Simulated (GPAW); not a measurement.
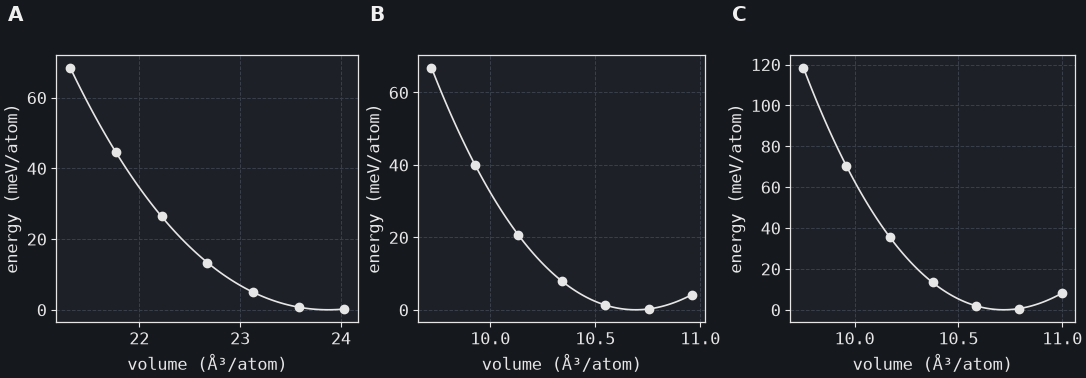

Each panel shows the energy against volume for one of these solids: AlAs, F-43m (No. 216); SiC, P6_3mc (No. 186); WC, P-6m2 (No. 187).

Method: PAW DFT in plane waves, on a grid or in atomic orbitals, no spin polarisation; energies at scaled volumes of the given cell, shape and fractions fixed, counted from the fit's minimum, third-order Birch-Murnaghan fit (GPAW 26.7.0). Level: optPBE-vdW.

> Which panel belongs to which solid?

A is AlAs (energy from 0.20 meV/atom to 68.51 meV/atom, V0 23.87 Å³/atom, B0 64.5 GPa); B is SiC (energy from 0.23 meV/atom to 66.88 meV/atom, V0 10.69 Å³/atom, B0 208 GPa); C is WC (energy from 1 meV/atom to 119 meV/atom, V0 10.72 Å³/atom, B0 370 GPa).

For SiC, limits of the calculation: the atomic fractions, and in a volume scan the shape, are frozen while scaling, which makes layered, chain and framework solids too stiff.

For WC, limits of the calculation: the atomic fractions, and in a volume scan the shape, are frozen while scaling, which makes layered, chain and framework solids too stiff.

Run times: 3 timed runs behind this (optPBE-vdW equation of state; inputs of 2 to 4 atoms) needed 28 s to 2.5 min of wall time each, on one thread of AMD EPYC 9R45 (Zen 5) or Arm Neoverse V1. The hosts were shared with other jobs, which can slow a run.
